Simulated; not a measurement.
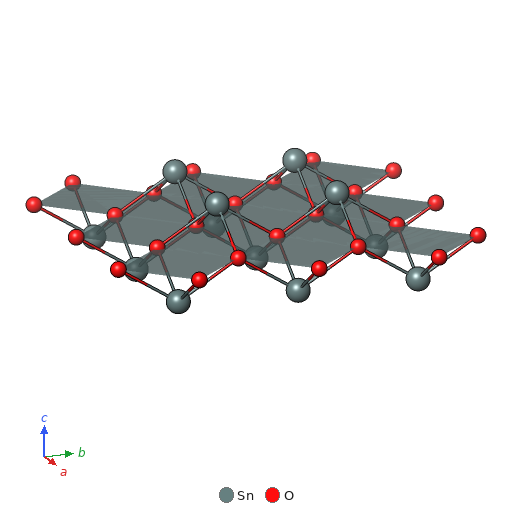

System: SnO (a slab or sheet, periodic in two directions). The picture shows the slab (repeated in the plane, vacuum cut away).

Structure:
```xyz
4
Lattice="3.8207 0.0000 0.0000 0.0000 3.8207 0.0000 0.0000 0.0000 30.6344" Properties=species:S:1:pos:R:3 pbc="T T T"
Sn    3.8201    3.8201   14.1353
O     3.8201    1.9098   15.3172
O     1.9098    3.8201   15.3172
Sn    1.9098    1.9098   16.4991
```

Calculation: a free-standing sheet under strain in its plane, atoms relaxed at each strain, energy counts from the given unstrained cell, the sheet is isolated along c, plane waves with PAW datasets, Γ-centred k mesh. Level: PBE with D3(BJ), no spin polarisation.

- wave cutoff: 420 eV
- k mesh: 6×6×1
- occupations: Gaussian
- smearing width: 0.02 eV
- boundary: isolated
- strain kind: along x

Predict the energy change against strain. The strain takes the values −2, 0, 2, 5 %.

The energy rises on both sides of the starting structure, which is therefore a minimum along this path. The energy change is 6.75 meV/cell at strain −2 % and 38.75 meV/cell at 5 %; the lowest computed point is at strain 0 % (0.00 meV/cell), and no other minimum shows among the points.

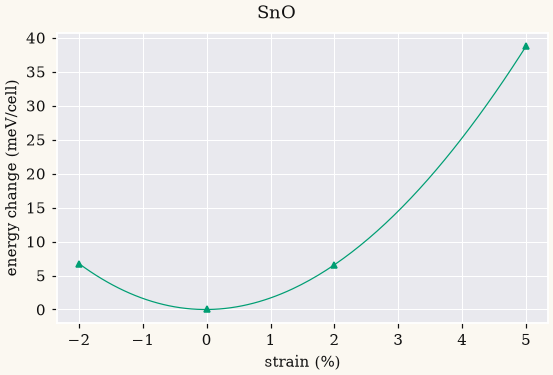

Caveats: structure snapped to symmetry; xc potential rough in thin density.

Wall-clock times with 4 atoms in the input: PBE+D3(BJ) relaxation (3 runs), 11 to 13 s each on 2 threads of AMD EPYC 9R45 (Zen 5); PBE+D3(BJ) cell relaxation, 35 s on 2 threads of Intel Xeon 6975P-C (Granite Rapids). The times give a sense of scale, and aren't a controlled comparison. The hosts were shared with other jobs. The program was a development build.
